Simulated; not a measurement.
# Calculations on ZrS

**1. Relaxation**

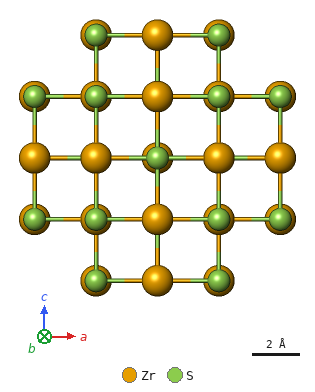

A crystal of ZrS (set up in Fm-3m), before the relaxation. A ball-and-stick model of the conventional cell (4 times the calculation's cell), seen along the b axis. Lengths and directions refer to the drawn axes.

Computed with DFT r2SCAN, scalar-relativistic, plane waves, PAW.

Input
```yaml
crystal:
  lattice:
    - [0.0, 2.625, 2.625]
    - [2.625, 0.0, 2.625]
    - [2.625, 2.625, 0.0]
  atoms:
    - { symbol: Zr, position: [0.0, 0.0, 0.0] }
    - { symbol: S, position: [0.5, 0.5, 0.5] }
basis:
  ecutwfc: 500
kpoints:
  mp_grid: { grid: [14, 14, 14] }
hamiltonian:
  xc: r2scan
scf:
  occupations: { method: gaussian, width: 0.1 }
output:
  forces: true
  stress: true
  eigenvalues: true
  write_density: true
  write_potential: true
  elf: true
  volumetric_format: npy
relax:
  adjacent_minimum: "off"
  f_tol: 0.005
  max_steps: 80
  cell: { stress_tol: 0.05 }
```

Launched with:
```bash
dft run input.yaml --threads 1 --pin off --max-ram 2560MiB --backend cpu --events-out ev --progress --plain --runs-dir out
```

### Where does the relaxation end?

Over 2 accepted moves (3 points after the start) the energy falls by 1.6 meV per atom. All forces vanish by symmetry, so only the cell relaxes. Pressure: −1.98 GPa at the start and −0.04 GPa at the end. At 1 point the geometry stayed and the basis and grid were re-selected for the new cell (energy shift of 0.1 meV per atom at most each time). The atoms keep their places relative to the cell (all moves are under 0.005 Å). Cell: a = b = c 5.250 → 5.225 Å (−0.5 %). Volume −1.4 %. Near-neighbour distances that change, for instance: Zr1–S2 2.625 → 2.612 Å. The space group stays Fm-3m (No. 225).

Step by step:

```tsv
step	E − E(0), meV/atom	pressure, GPa	volume, Å³/atom	note
0	0.00	-1.98	18.088	
1	-1.07	1.39	17.654	
2	-1.74	-0.03	17.830	
3	-1.65	-0.04	17.830	same geometry, new basis
```

**2. Relaxation**

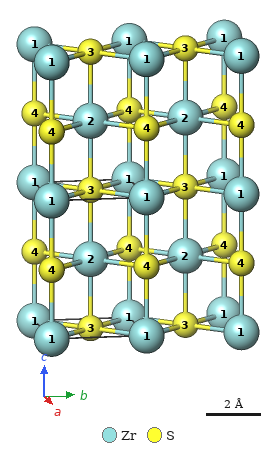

Starting structure of crystalline ZrS (set up in I4/mmm). Style: ball-and-stick. Shown: the cell of the calculation, repeated 1 × 2 × 2 with one cell outlined, slightly off an axis.

Case: biaxial strain in the a-b plane of -2.0 %; c and atoms relaxed.

Method: DFT r2SCAN, scalar-relativistic, plane waves, PAW.

Input file:
```yaml
crystal:
  lattice:
    - [2.5602152108, 2.5602152108, 0.0]
    - [-2.5602152108, 2.5602152108, 0.0]
    - [0.0, 0.0, 5.2876281496]
  atoms:
    - { symbol: Zr, position: [0.0, 0.0, 0.0] }
    - { symbol: Zr, position: [0.5, 0.5, 0.5] }
    - { symbol: S, position: [0.5, 0.5, 0.0] }
    - { symbol: S, position: [0.0, 0.0, 0.5] }
basis:
  ecutwfc: 500
kpoints:
  mp_grid: { grid: [14, 14, 10] }
hamiltonian:
  xc: r2scan
scf:
  occupations: { method: gaussian, width: 0.1 }
output:
  forces: true
  stress: true
  eigenvalues: true
relax:
  adjacent_minimum: "off"
  f_tol: 0.008
  max_steps: 40
  cell: { stress_tol: 0.015, fix: [a, b, gamma] }
```

Command:
```bash
dft run input.yaml --threads 1 --pin off --max-ram 2560MiB --backend cpu --events-out ev --progress --plain --runs-dir out
```

Q: Predict the outcome.

A: The energy falls by 2.0 meV per cell of the calculation in 2 accepted moves (3 points after the start). All forces vanish by symmetry, so only the cell relaxes. Pressure: 4.59 GPa at the start and 5.36 GPa at the end. The SCF was repeated once at an unchanged geometry on a basis and grid sized afresh for the cell, which shifted the energy by 0.1 meV per cell of the calculation at most. The atoms keep their places relative to the cell (all moves are under 0.005 Å). The drawn cell changes as follows: a = b unchanged at 3.621 Å, c 5.288 → 5.259 Å (−0.5 %); the volume changes by −0.5 %. Among the contacts that change: Zr1–S4 2.644 → 2.629 Å. The space group stays I4/mmm (No. 139). The run took 5.5 min on 1 thread of Intel(R) Xeon(R) Processor @ 2.50GHz (Skylake/Cascade Lake) (shared host), peak memory 0.81 GiB.

**3. Series**

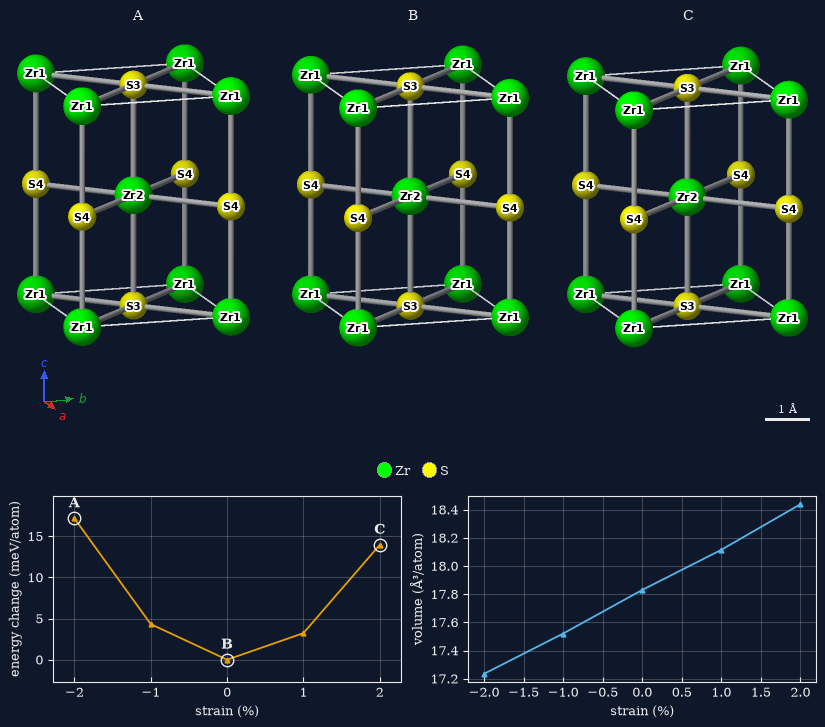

Members of a series of calculations on crystalline ZrS (set up in Fm-3m), marked on the first curve. Style: ball-and-stick. Shown: the cell of the calculation, slightly off an axis.

Method: DFT r2SCAN, scalar-relativistic, plane waves, PAW. (plane-wave cutoff 500 eV; k-point mesh 14 × 14 × 10; occupations gaussian; smearing width 0.1 eV; no spin polarisation)

Question: Describe the series.

Answer: Biaxial strain in the a–b plane, c and atoms relaxed. A (strain −2.0 %): energy change 17.2 meV/atom, volume 17.23 Å³ per atom. B (strain 0.0 %): energy change 0.0 meV/atom, volume 17.83 Å³ per atom. C (strain 2.0 %): energy change 14.0 meV/atom, volume 18.44 Å³ per atom. The rest compares A with C. The drawn cell changes as follows: a = b 3.621 → 3.768 Å (+4.1 %), c 5.259 → 5.194 Å (−1.2 %); the volume changes by +7.0 %. Among the bonded contacts that change: S–Zr 2.560 → 2.665 Å, S–Zr 2.629 → 2.597 Å.
